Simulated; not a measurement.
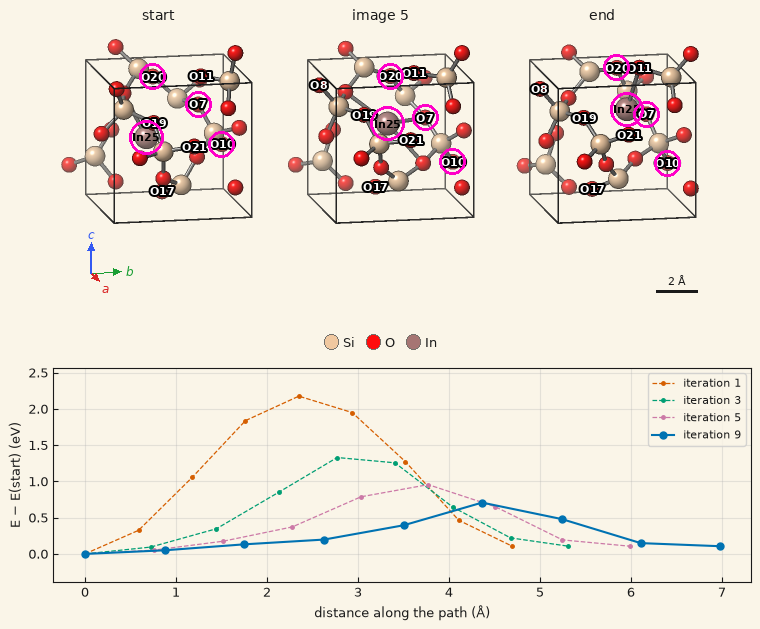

A nudged-elastic-band calculation for SiO2 with an interstitial In (25 atoms in the cell). Images are numbered from 0 (start) to 8 (end). The plot follows the band through its iterations. Style: ball-and-stick. Shown: the simulation cell (origin moved), slightly off an axis. The atoms that move most are ringed. Bonds to atoms that aren't drawn are left out.

The calculation used DFT PBE-D3(BJ), scalar-relativistic, plane waves, PAW. Settings: plane-wave cutoff 420 eV; k-point mesh 2 × 2 × 2; Gaussian smearing 0.05 eV; spin collinear; 7 movable images; climbing image; force threshold 0.03 eV/Å; iteration limit 61; starting path by image-dependent pair potential.

Q: Judge this run.

A: The result isn't final. The band hadn't converged when the run stopped after 9 iterations. The barrier read from it is provisional: over the last two iterations the highest image moved from 0.75 eV to 0.71 eV. The largest force component is 0.01 eV/Å at the start and 0.26 eV/Å at the end; unless such forces sit on atoms held in place, that end is no minimum, and the barrier measured from it can be far off. The first iteration put the highest image at 2.18 eV. Forward barrier 0.71 eV, backward barrier 0.60 eV, with image 5 at the top; the reaction energy is +0.11 eV.

Limits of the set-up: the periodic images lie only 6.8 Å apart, so the values are limited by the cell's size.

PAW datasets: the set soft_1.

Run time: the PBE-D3(BJ) path search behind this (25 atoms in its input) lasted 16 min of wall time on 4 threads of Arm Neoverse V2, with a peak memory of 3.2 GiB. Command: `dft run input.yaml --threads 4 --pin off --max-ram 10240MiB --backend cpu --events-out ev --progress --plain --runs-dir out`. The host was shared with other jobs. The program was a development build.
